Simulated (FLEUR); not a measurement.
**Energy of Sb along an even scaling of the cell**

System: Sb (Im-3m, 1 atom in the cell).
Method: Kohn-Sham DFT of a periodic cell, r2SCAN, all-electron, no spin polarisation (FLEUR MaX-R8.1 (later development tree)).

The 5 runs differ only in the geometry, by an even scaling of the cell at fixed fractional positions. The structure derives from a Materials Project entry.

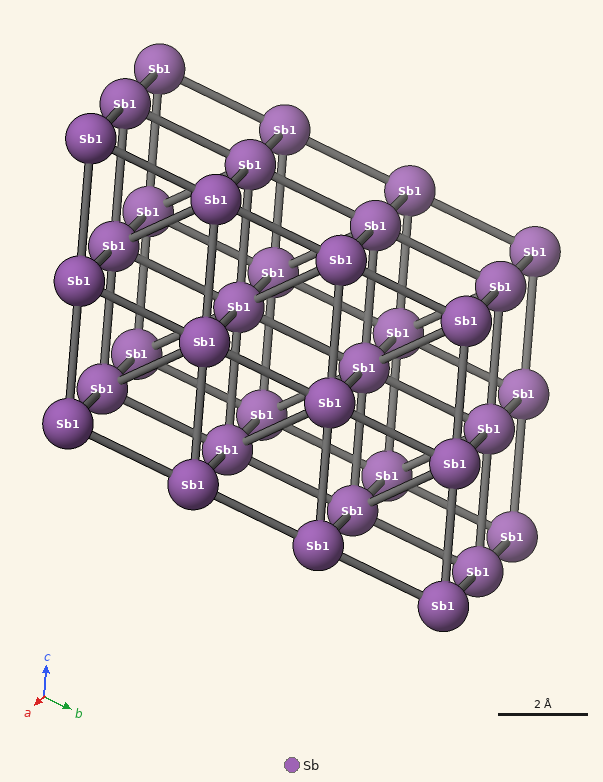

Figure 1. The structure of run 3 (ball-and-stick view of the cell of the calculation, repeated 2 × 3 × 2, seen slightly off an axis; atoms are numbered from 1 in the order of the input).

### Input of run 3
```
<?xml version="1.0" encoding="UTF-8" standalone="no"?>
<fleurInput fleurInputVersion="0.39">
   <comment>
      Sb                                                                                                  
   </comment>
   <calculationSetup>
      <cutoffs Kmax="4.1" Gmax="12.7" GmaxXC="12.7" numbands="0"/>
      <scfLoop itmax="80" minDistance="0.0001" maxIterBroyd="30" imix="Anderson" alpha="0.05" precondParam="0.0" spinf="2.0" sdNocoIR="T"/>
      <coreElectrons ctail="F" frcor="F" kcrel="0" coretail_lmax="0"/>
      <xcFunctional name="LibXC" relativisticCorrections="F">
         <LibXCName exchange="mgga_x_r2scan" correlation="mgga_c_r2scan"/>
         <AuxGGA exchange="117" correlation="130"/>
      </xcFunctional>
      <magnetism jspins="1"/>
      <soc l_soc="F" theta="0.0" phi="0.0" spav="F"/>
      <expertModes spex="0" secvar="F"/>
      <geometryOptimization l_f="F" forcealpha="1.0" forcemix="BFGS" epsdisp="0.00001" epsforce="0.00001"/>
      <ldaU l_linMix="F" mixParam="0.05" spinf="1.0"/>
   </calculationSetup>
   <cell>
      <bzIntegration valenceElectrons="21.0" mode="hist" fermiSmearingEnergy="0.00183747">
         <kPointListSelection listName="default-1"/>
         <!-- k-points included here -->
         <xi:include xmlns:xi="http://www.w3.org/2001/XInclude" href="kpts.xml"> </xi:include>
      </bzIntegration>
      <!-- symmetry operations included here -->
      <xi:include xmlns:xi="http://www.w3.org/2001/XInclude" href="sym.xml"> </xi:include>
      <bulkLattice scale="1.0">
         <bravaisMatrix>
            <row-1>   -3.5363217608732280     3.5363217608732280     3.5363217608732280</row-1>
            <row-2>    3.5363217608732280    -3.5363217608732280     3.5363217608732280</row-2>
            <row-3>    3.5363217608732280     3.5363217608732280    -3.5363217608732280</row-3>
         </bravaisMatrix>
      </bulkLattice>
   </cell>
   <atomSpecies>
      <species name="Antimony (Sb)" element="Sb" atomicNumber="51">
         <mtSphere radius="2.66" gridPoints="879" logIncrement="0.015"/>
         <atomicCutoffs lmax="10" lnonsphr="10"/>
         <electronConfig flipSpins="F">
            <coreConfig>(1s1/2) (2s1/2) (2p1/2) (2p3/2) (3s1/2) (3p1/2) (3p3/2) (4s1/2) (3d3/2) (3d5/2)</coreConfig>
            <valenceConfig>(4p1/2) (4p3/2) (5s1/2) (4d3/2) (4d5/2) (5p1/2) (5p3/2)</valenceConfig>
            <stateOccupation state="(5p1/2)" spinUp="0.500000" spinDown="0.500000"/>
            <stateOccupation state="(5p3/2)" spinUp="1.000000" spinDown="1.000000"/>
         </electronConfig>
         <energyParameters s="5" p="5" d="5" f="4"/>
         <lo type="SCLO" l="1" n="4" eDeriv="0"/>
         <lo type="SCLO" l="1" n="4" eDeriv="1"/>
         <lo type="SCLO" l="2" n="4" eDeriv="0"/>
         <lo type="SCLO" l="2" n="4" eDeriv="1"/>
         <lo type="SCLO" l="0" n="5" eDeriv="2"/>
         <lo type="SCLO" l="3" n="4" eDeriv="2"/>
      </species>
   </atomSpecies>
   <atomGroups>
      <atomGroup species="Antimony (Sb)">
         <relPos label="                   1">.0000000000 .0000000000 .0000000000</relPos>
         <force calculate="T" relaxXYZ="TTT"/>
      </atomGroup>
   </atomGroups>
   <output dos="F" band="F" slice="F">
      <checks vchk="F" cdinf="F"/>
      <bandDOS minEnergy="-.5*Htr" maxEnergy="0.5*Htr" sigma="0.015" storeEVData="T"/>
      <vacuumDOS vacdos="F" integ="F" star="F" nstars="0" locx1="0.0" locy1="0.0" locx2="0.0" locy2="0.0" nstm="0" tworkf="0.0"/>
      <unfoldingBand unfoldBand="F" supercellX="1" supercellY="1" supercellZ="1"/>
      <plotting iplot="0" polar="F">
         <plot TwoD="T" vec1="  1.0  0.0  0.0" vec2="  0.0  1.0  0.0" vec3="  0.0  0.0  1.0" zero="  0.0  0.0  0.0" file="plot"/>
      </plotting>
      <chargeDensitySlicing numkpt="0" minEigenval="0.0" maxEigenval="0.0" nnne="0" pallst="F"/>
      <specialOutput eonly="F"/>
      <moessbauerParams electricFieldGradient="T" isomerShift="T" coreHyperfine="T" valenceHyperfine="T"/>
      <magneticCircularDichroism mcd="F" energyLo="-10.0" energyUp="0.0"/>
   </output>
  <!-- We include the file relax.xml here to enable relaxations (see documentation) -->
  <xi:include xmlns:xi="http://www.w3.org/2001/XInclude" href="relax.xml"> <xi:fallback/> </xi:include>
</fleurInput>
```

Run 4 has the same physical settings and fractional positions; its lattice vectors (Å) are:
```
  -1.895967    1.895967    1.895967
   1.895967   -1.895967    1.895967
   1.895967    1.895967   -1.895967
```

### Results, with one run withheld

```csv
run,volume per atom (Å³),"free energy per atom, from the lowest run given (meV)"
1,24.640,54.39
2,25.165,32.76
3,26.213,6.20
4,27.262,?
5,27.786,0.00
```

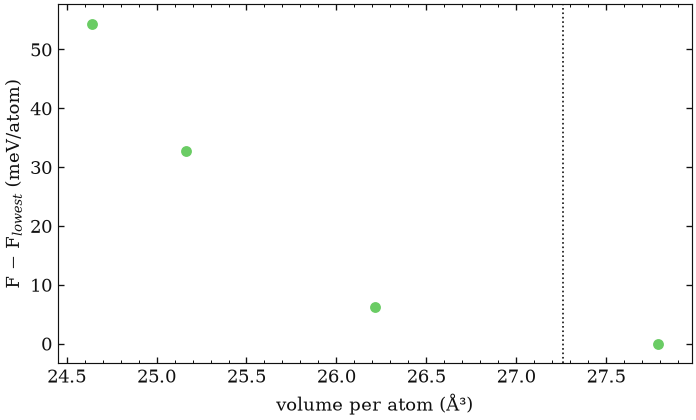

Figure 2. Free energy per atom of the runs given; the dotted line marks run 4.

Estimate the energy of run 4 from the others.

A quadratic polynomial in V^(−2/3) (the Birch–Murnaghan form), fitted to the 4 runs given, misses them by at most 0.05 meV per atom. With x = V^(−2/3) − 0.11422 Å⁻², it reads F = 11.904 + 7253.9 x + 9.5357e+05 x² (meV per atom). At run 4 it gives −1.89 meV per atom, and the run itself gives −1.98. The fit has its minimum at 27.255 Å³ per atom, where V d²F/dV² gives 60.7 GPa: the bulk modulus at this level, since symmetry fixes the shape and the positions.

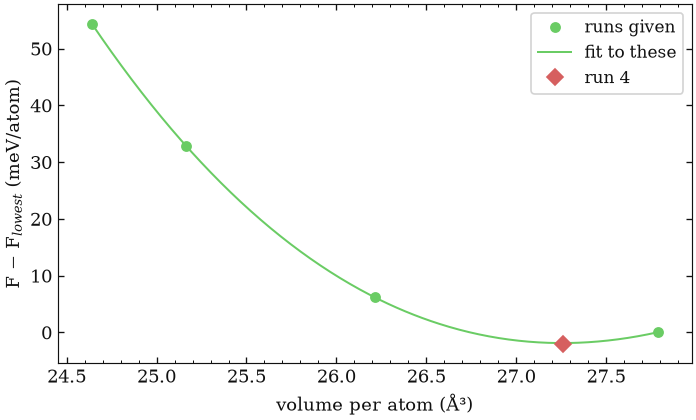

Figure 3. The fit and the withheld run.

### End of the output (run 4)
```
[...]
The functional 'Perdew, Burke & Ernzerhof' is a correlation functional, it belongs to the 'GGA' family and is defined in the reference(s):
[1] J. P. Perdew, K. Burke, and M. Ernzerhof.,  Phys. Rev. Lett. 77, 3865 (1996)
[2] J. P. Perdew, K. Burke, and M. Ernzerhof.,  Phys. Rev. Lett. 78, 1396 (1997)
 Using same functional for VXC and EXC

 Iteration:     9   Distance:       0.00392878 me/bohr^3
The functional 'Hammer, Hansen, and Norskov' is an exchange functional, it belongs to the 'GGA' family and is defined in the reference(s):
[1] B. Hammer, L. B. Hansen, and J. K. Nørskov.,  Phys. Rev. B 59, 7413 (1999)
The functional 'Perdew, Burke & Ernzerhof' is a correlation functional, it belongs to the 'GGA' family and is defined in the reference(s):
[1] J. P. Perdew, K. Burke, and M. Ernzerhof.,  Phys. Rev. Lett. 77, 3865 (1996)
[2] J. P. Perdew, K. Burke, and M. Ernzerhof.,  Phys. Rev. Lett. 78, 1396 (1997)
 Using same functional for VXC and EXC

 Iteration:    10   Distance:       0.00028534 me/bohr^3
The functional 'Hammer, Hansen, and Norskov' is an exchange functional, it belongs to the 'GGA' family and is defined in the reference(s):
[1] B. Hammer, L. B. Hansen, and J. K. Nørskov.,  Phys. Rev. B 59, 7413 (1999)
The functional 'Perdew, Burke & Ernzerhof' is a correlation functional, it belongs to the 'GGA' family and is defined in the reference(s):
[1] J. P. Perdew, K. Burke, and M. Ernzerhof.,  Phys. Rev. Lett. 77, 3865 (1996)
[2] J. P. Perdew, K. Burke, and M. Ernzerhof.,  Phys. Rev. Lett. 78, 1396 (1997)
 Using same functional for VXC and EXC

 Iteration:    11   Distance:       0.00026718 me/bohr^3
The functional 'Hammer, Hansen, and Norskov' is an exchange functional, it belongs to the 'GGA' family and is defined in the reference(s):
[1] B. Hammer, L. B. Hansen, and J. K. Nørskov.,  Phys. Rev. B 59, 7413 (1999)
The functional 'Perdew, Burke & Ernzerhof' is a correlation functional, it belongs to the 'GGA' family and is defined in the reference(s):
[1] J. P. Perdew, K. Burke, and M. Ernzerhof.,  Phys. Rev. Lett. 77, 3865 (1996)
[2] J. P. Perdew, K. Burke, and M. Ernzerhof.,  Phys. Rev. Lett. 78, 1396 (1997)
 Using same functional for VXC and EXC

 Iteration:    12   Distance:       0.00005875 me/bohr^3

 ********************************************************************
 Run finished successfully
 Stop message:
   all done
 ********************************************************************
```

Wall-clock times: r2SCAN equation of state (4 runs), 17 to 19 s each; r2SCAN band structure, 26 s. They ran on one thread of Arm Neoverse V2. Launch command of the longest: `inpgen -f crystal.txt -profile fastHighL; fleur_MPI; fleur_MPI (bands)`. Each time covers all that its run computed. The hosts were shared with other jobs.
